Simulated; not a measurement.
Geometry relaxation of GaAs (part 1 of 3)

The run: geometry relaxation of GaAs (slab, 16 atoms in the cell). Method and program: DFT PBE+D3(BJ), scalar-relativistic, plane waves, PAW, no spin polarisation.

The structure derives from an entry of the Crystallography Open Database. The input holds or restrains some coordinates. It belongs to a series of runs on one base structure; here: clean slab, lower planes held. Figures and captions count atoms from 1; the log counts them from 0 in places.

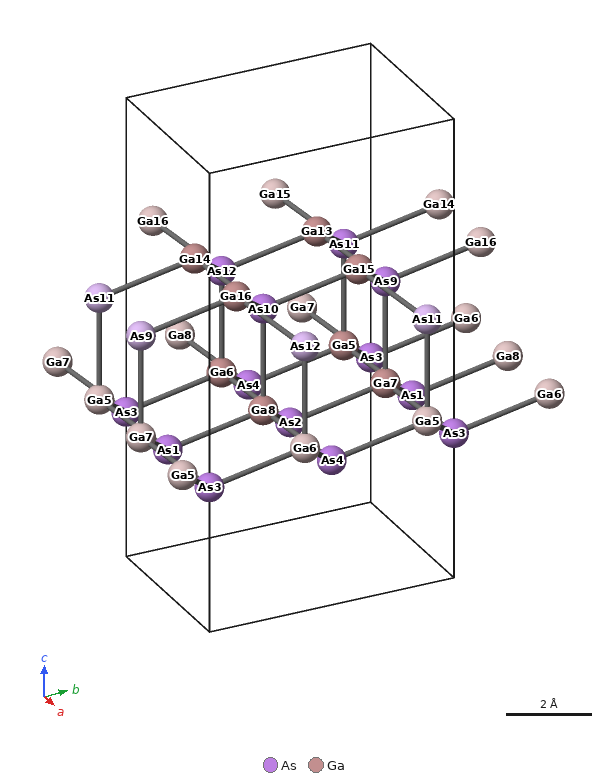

**Figure 1.** The structure as given in the input (ball-and-stick view of the cell of the calculation, with the vacuum cut short, seen slightly off an axis; neighbours outside the cell are drawn fainter; atoms are numbered from 1 in the order of the input). An atom can appear more than once, as a periodic image. Near neighbours in the periodic cell (some may lie outside the picture): As has 3 Ga at 2.46 Å; Ga has 4 As at 2.46 Å; As has 4 Ga at 2.46 Å; Ga has 3 As at 2.46 Å.

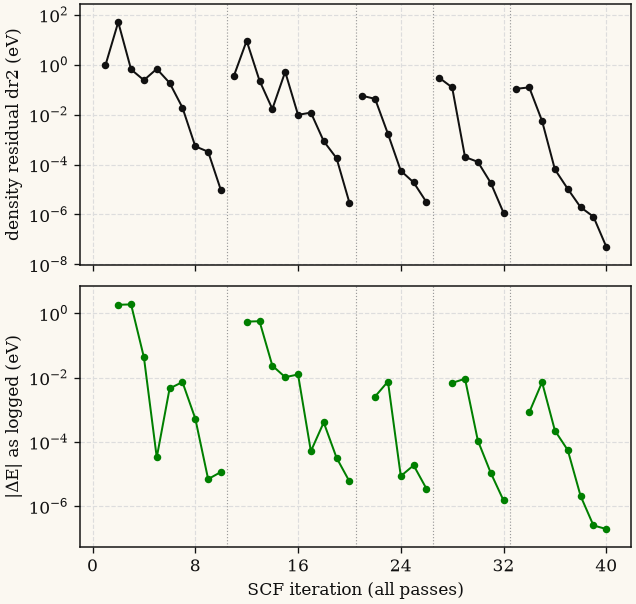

**Figure 2.** Convergence of the self-consistent field: density residual dr2 and size of the energy change against the SCF iteration. The dotted lines part the SCF passes of the relaxation: geometry steps, rejected trials and re-solves on a re-selected basis. The 5 passes take 6 to 10 iterations each, 40 in all.

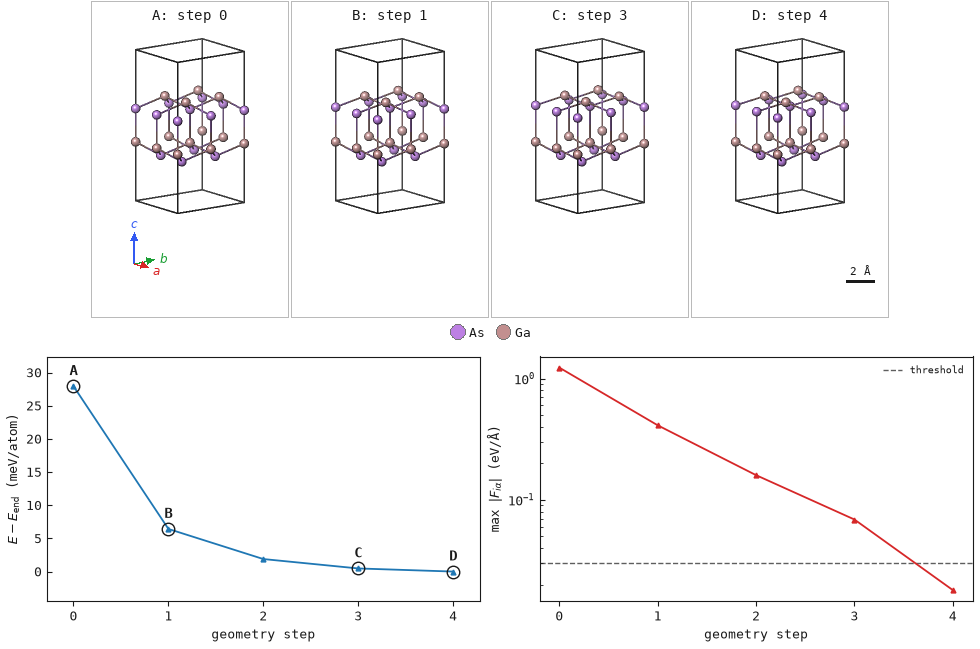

**Figure 3.** Frames of the restrained relaxation (ball-and-stick view of the cell of the calculation, with the vacuum cut short (origin shifted), seen slightly off an axis) above the curves, on which the letters mark them (the first geometry is step 0 here and step 1 in the log).

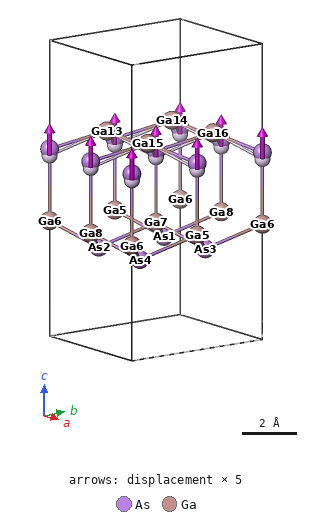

**Figure 4.** Start (faint) and end (solid) with the displacements as pink arrows, magnified 5 times (ball-and-stick view of the cell of the calculation, with the vacuum cut short (origin shifted), seen slightly off an axis). Over 4 geometry steps the energy falls by 27.9 meV per atom. The largest force component left free by the constraints goes from 1.2 to 0.018 eV/Å. The largest moves, 0.24 Å, are those of As9, As10, As11 and As12. Largest moves by element: As 0.24 Å, Ga 0.01 Å. The lattice vectors keep their values. Distances before and after: Ga5–As11 2.458 → 2.702 Å, As10–Ga14 2.458 → 2.386 Å. Among the angles that change: Ga8–As10–Ga14 109.5° → 103.8°, As9–Ga13–As11 109.5° → 114.5°, Ga14–As10–Ga15 109.5° → 114.5°. (Atoms are counted from 1 in the order of the input.)

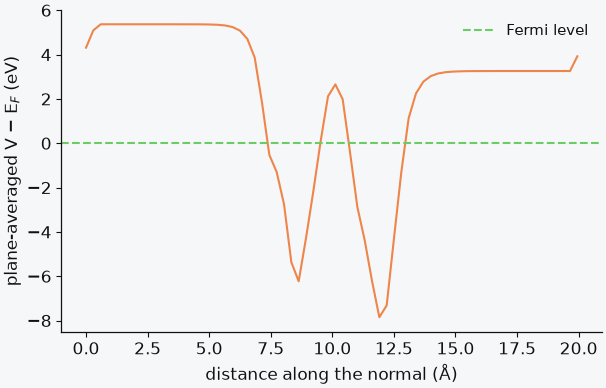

**Figure 5.** Plane average of the electrostatic potential energy of an electron across the cell, from the Fermi level. The vacuum level lies 3.26 eV above the Fermi level on the upper side and 5.37 eV on the lower.

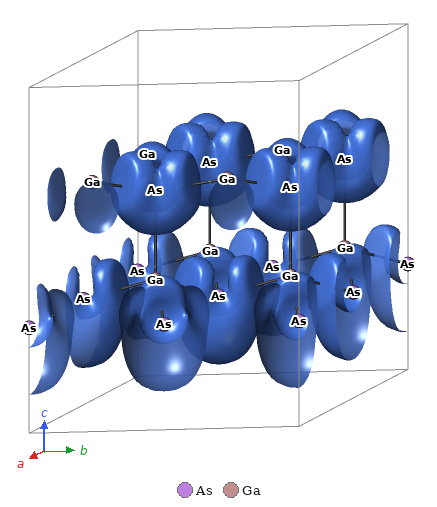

**Figure 6.** Isosurface of the electron localisation function at 0.6 (blue), seen slightly off an axis. Core shells and regions of very low density are left out. Sticks mark near contacts. Along the contacts the grid gives the following. Ga–As (2.39 Å): the ELF peaks at about 0.75 between the atoms, which marks localised, shared-pair bonding. Ga–As (2.46 Å): the ELF is about 0.70 at the midpoint. The fields are those of the smooth PAW valence density.

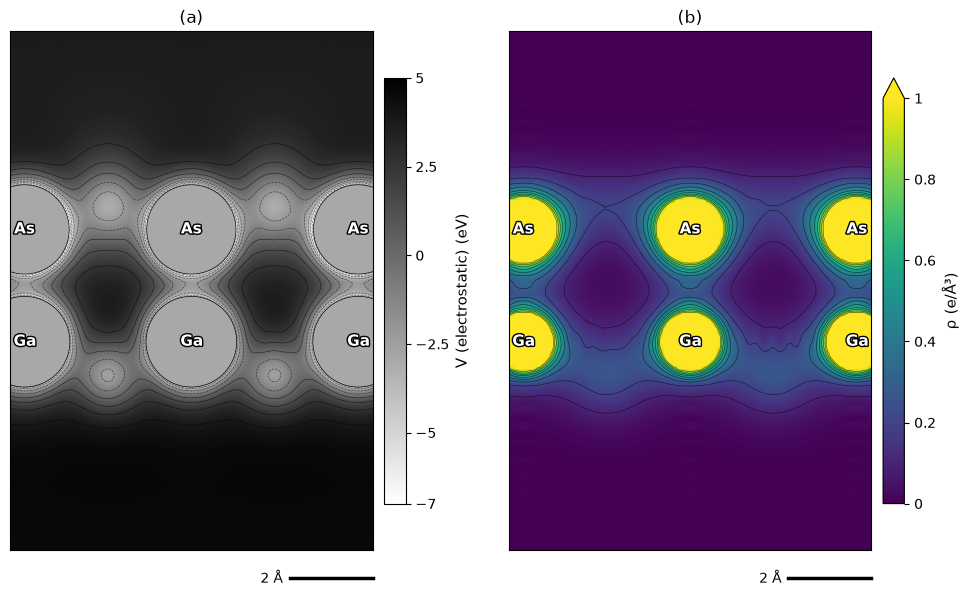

**Figure 7.** (a) electrostatic potential energy of an electron; (b) valence pseudo-density on the (010) plane of the calculation cell, a cut from vacuum to vacuum. Grey discs, where drawn, cover atomic cores. The section cuts through Ga and As sites. Ga–As (2.70 Å): the density is about 0.33 e/Å³ at the midpoint, with its minimum of 0.25 e/Å³ about 1.1 Å from Ga. The density dies away to nearly zero in the vacuum.

These pictures come from the run below.

Input file
```yaml
crystal:
  lattice:
    - [8.0267120191, 0.0, 0.0]
    - [-4.0133560095, 6.9513365174, 0.0]
    - [0.0, 0.0, 20.0961143248]
  atoms:
    - { symbol: As, position: [0.5, 0.0, 0.3980869073] }
    - { symbol: As, position: [0.5, 0.5, 0.3980869073] }
    - { symbol: As, position: [0.0, 0.0, 0.3980869073] }
    - { symbol: As, position: [0.0, 0.5, 0.3980869073] }
    - { symbol: Ga, position: [0.1666666667, 0.8333333333, 0.4388521444] }
    - { symbol: Ga, position: [0.1666666667, 0.3333333333, 0.4388521444] }
    - { symbol: Ga, position: [0.6666666667, 0.8333333333, 0.4388521444] }
    - { symbol: Ga, position: [0.6666666667, 0.3333333333, 0.4388521444] }
    - { symbol: As, position: [0.6666666667, 0.8333333333, 0.5611478556] }
    - { symbol: As, position: [0.6666666667, 0.3333333333, 0.5611478556] }
    - { symbol: As, position: [0.1666666667, 0.8333333333, 0.5611478556] }
    - { symbol: As, position: [0.1666666667, 0.3333333333, 0.5611478556] }
    - { symbol: Ga, position: [0.3333333333, 0.6666666667, 0.6019130927] }
    - { symbol: Ga, position: [0.3333333333, 0.1666666667, 0.6019130927] }
    - { symbol: Ga, position: [0.8333333333, 0.6666666667, 0.6019130927] }
    - { symbol: Ga, position: [0.8333333333, 0.1666666667, 0.6019130927] }
basis:
  ecutwfc: 420
kpoints:
  mp_grid: { grid: [2, 2, 1] }
hamiltonian:
  xc: pbe
  dispersion: d3bj
scf:
  occupations: { method: gaussian, width: 0.05 }
output:
  forces: true
  eigenvalues: true
  write_density: true
  write_potential: true
  elf: true
  volumetric_format: npy
relax:
  adjacent_minimum: "off"
  f_tol: 0.03
  max_steps: 70
  constraints: [{ sites: [0, 1, 2, 3, 4, 5, 6, 7] }]
efield:
  axis: 3
  dipole_correction: true
  ramp_width: 0.04
```

Launched with:
```bash
dft run input.yaml --threads 4 --pin off --max-ram 10240MiB --backend cpu --events-out ev --progress --plain --runs-dir out
```

What the program printed
```
Engine: dft, x86_64-unknown-linux-gnu
Pseudopotentials: kind: paw
Pseudopotential: As, paw, valence charge 15, recommended cutoff 420 eV (normal), As.paw
Pseudopotential: Ga, paw, valence charge 13, recommended cutoff 420 eV (normal), Ga.paw
Functional definition: PBE
  parameter kappa = 0.804
  parameter beta = 0.06672455060314922
  exchange = pbe_x(kappa = kappa, mu = beta*pi^2/3)
  correlation = pbe_c(beta = beta)
Crystal: 16 atoms, lattice volume = 1121.290 Å³
Basis set: ecut = 420 eV, 22009 PW (Γ), exchange–correlation on 108×108×270 points (8 copies of the dense FFT grid, shifted against one another)
Bands: 135, of which v1, the nominal top of the filled ones, is band 112 counted from 1 (111 counted from 0)
Symmetry: 24 space group operations
Space group: P3m1 (ITA 156), of the structure as read, at distance tolerance 1.0e-4 Å
k-points: 2 of 4
Non-local potential: As, projectors of the file, l = 0: 2, l = 1: 2, l = 2: 3, l = 3: 1
Non-local potential: Ga, projectors of the file, l = 0: 2, l = 1: 2, l = 2: 3, l = 3: 1
PAW form: soft (Blöchl's): semilocal exchange-correlation on the pseudo side does not see the compensation charge
PAW one-centre angular grid: As, 590 points (default); XC on 64 Gauss nodes
PAW one-centre angular grid: Ga, 590 points (default); XC on 64 Gauss nodes
Initial density: superposition of atomic densities (neutral atoms: chi_scale 0, normalization atom), corrected by the library's trained network
Initial wavefunctions: pseudopotential atomic-orbital guess
Functional: x = pbe(κ = 0.804, μ = 0.2195149727645171), c = pbe(β = 0.06672455060314922)
SCF iter   1: F=—  HF=-69115.459615 eV  |F-HF|=—  |Δ(HF+E_count)|=         —  Δρ=2.79e-3  dr2=9.30e-1  ethr=1.77e-3  p=0.524 e·Å  D=8.46e-2 V/Å  ΔV_dip=-1.70 eV  dr2_dipole=3.31e-1  V_vac-E_F(+/−)=3.50/5.20 eV  ⟨swp⟩=5.5  Hψ=962  notcnv=0  defer=14
efield: sawtooth ramp at fractional position 0.9800 (placed from the atoms, in the widest stretch of the axis that holds none; the zero of the levels goes with the place), width 0.0400; the density the first Hamiltonian is built on has a dipole p = 0.524 e·Å; the dipole correction subtracts the counter field D = 8.46e-2 V/Å, which shifts the + side's vacuum level by -1.70 eV against the − side's; the planar-averaged density in the ramp window peaks in size at 4.6e-5 e/Å³
preconditioner: auto → Resta (q_TF=auto, 2.086 Å⁻¹)  ε∞=1.9  [insulator: Δε(μ)=0.347 eV  Ē_g=13.800 eV  σ=0.050 eV  W_gap=1.00  n_scr=186 (ndim 8)  ℏωp=13.3 eV  f_vac=0.628  D(μ)=0.00/eV (n_scr^D=0)  ε∞_Penn≈1.9  vacuum switching on, ρ_ref=1.4e-2 e/Å³]
SCF iter   2: F=—  HF=-69117.301746 eV  |F-HF|=—  |Δ(HF+E_count)|=    1.84e0  Δρ=1.71e-2  dr2=5.04e1  ethr=4.15e-4  p=1.080 e·Å  D=1.74e-1 V/Å  ΔV_dip=-3.50 eV  dr2_dipole=2.12e1  V_vac-E_F(+/−)=2.62/6.13 eV  ⟨swp⟩=3.5  Hψ=371  notcnv=0  defer=32  recentre
preconditioner: auto → LDOS  [insulator: Δε(μ)=0.218 eV  Ē_g=13.617 eV  σ=0.050 eV  W_gap=0.67  n_scr=186 (ndim 8)  ℏωp=13.3 eV  f_vac=0.629  D(μ)=30.85/eV (n_scr^D=212)  ε∞_Penn≈2.0  β→1.0]
SCF iter   3: F=—  HF=-69115.416009 eV  |F-HF|=—  |Δ(HF+E_count)|=    1.89e0  Δρ=2.19e-3  dr2=6.43e-1  ethr=4.15e-4  p=0.546 e·Å  D=8.81e-2 V/Å  ΔV_dip=-1.77 eV  dr2_dipole=2.28e-1  V_vac-E_F(+/−)=3.45/5.22 eV  ⟨swp⟩=3.0  Hψ=354  notcnv=0  defer=22
SCF iter   4: F=—  HF=-69115.373284 eV  |F-HF|=—  |Δ(HF+E_count)|=   4.27e-2  Δρ=1.64e-3  dr2=2.39e-1  ethr=2.87e-4  p=0.590 e·Å  D=9.52e-2 V/Å  ΔV_dip=-1.91 eV  dr2_dipole=7.69e-2  V_vac-E_F(+/−)=3.34/5.25 eV  ⟨swp⟩=1.0  Hψ=312  notcnv=0  defer=28
SCF iter   5: F=—  HF=-69115.373251 eV  |F-HF|=—  |Δ(HF+E_count)|=   3.29e-5  Δρ=2.03e-3  dr2=6.77e-1  ethr=1.07e-4  p=0.643 e·Å  D=1.04e-1 V/Å  ΔV_dip=-2.09 eV  dr2_dipole=2.53e-1  V_vac-E_F(+/−)=3.21/5.30 eV  ⟨swp⟩=2.0  Hψ=275  notcnv=0  defer=28  recentre
SCF iter   6: F=—  HF=-69115.368663 eV  |F-HF|=—  |Δ(HF+E_count)|=   4.59e-3  Δρ=1.19e-3  dr2=1.86e-1  ethr=1.07e-4  p=0.595 e·Å  D=9.60e-2 V/Å  ΔV_dip=-1.93 eV  dr2_dipole=6.39e-2  V_vac-E_F(+/−)=3.32/5.25 eV  ⟨swp⟩=2.0  Hψ=273  notcnv=0  defer=28
SCF iter   7: F=—  HF=-69115.361394 eV  |F-HF|=—  |Δ(HF+E_count)|=   7.27e-3  Δρ=3.88e-4  dr2=1.91e-2  ethr=8.32e-5  p=0.611 e·Å  D=9.86e-2 V/Å  ΔV_dip=-1.98 eV  dr2_dipole=6.28e-3  V_vac-E_F(+/−)=3.27/5.25 eV  ⟨swp⟩=1.5  Hψ=313  notcnv=0  defer=35
SCF iter   8: F=—  HF=-69115.360863 eV  |F-HF|=—  |Δ(HF+E_count)|=   5.31e-4  Δρ=8.43e-5  dr2=5.36e-4  ethr=8.54e-6  p=0.616 e·Å  D=9.94e-2 V/Å  ΔV_dip=-2.00 eV  dr2_dipole=2.18e-4  V_vac-E_F(+/−)=3.25/5.25 eV  ⟨swp⟩=1.0  Hψ=235  notcnv=0  defer=35
SCF iter   9: F=—  HF=-69115.360856 eV  |F-HF|=—  |Δ(HF+E_count)|=   6.97e-6  Δρ=5.14e-5  dr2=3.26e-4  ethr=2.39e-7  p=0.615 e·Å  D=9.93e-2 V/Å  ΔV_dip=-2.00 eV  dr2_dipole=1.33e-4  V_vac-E_F(+/−)=3.26/5.25 eV  ⟨swp⟩=1.5  Hψ=247  notcnv=0  defer=35
SCF iter  10: F=-69115.360833 eV  HF=-69115.360844 eV  |F-HF|=1.13e-5  |Δ(HF+E_count)|=   1.16e-5  Δρ=2.20e-5  dr2=9.24e-6  ethr=1.00e-8  p=0.614 e·Å  D=9.90e-2 V/Å  ΔV_dip=-1.99 eV  dr2_dipole=1.71e-6  V_vac-E_F(+/−)=3.26/5.25 eV  ⟨swp⟩=20.0  Hψ=2560  notcnv=0
SCF 1 converged in 10 iterations: F = -69115.360833 eV  dr2 = 9.24e-6
  greatest PAW one-centre occupation: 0.999 electrons in one spin orbital (limit 2), on the As atom at site 3 (counted from 0), in its partial waves of l = 2
relax step   1: F+E_penalty+E_count = -69115.36083297 eV  Δ(F+E_penalty+E_count) = +0.000e0 eV  max|allowed force component| = 1.230e0 eV/Å  Δτ_max = 0.0000 Å  (10 SCF iters, dr2 threshold 2.25e-5 eV, accepted)
Initial density: handed on by an earlier stage of this run
Initial wavefunctions: those handed on with the density
iter 1 solved again at ethr=1.68e-4 eV; its pass at ethr=3.10e-3 eV (dr2=3.77e-1 eV) is discarded
```

A run of the PBE+D3(BJ) relaxation behind this (16 atoms in its input) took 44 s of wall time on 4 threads of Intel Xeon Platinum 8175M (Skylake/Cascade Lake), with a peak memory of 1.9 GiB. The host was shared, so the time is rough. The program was a development build.
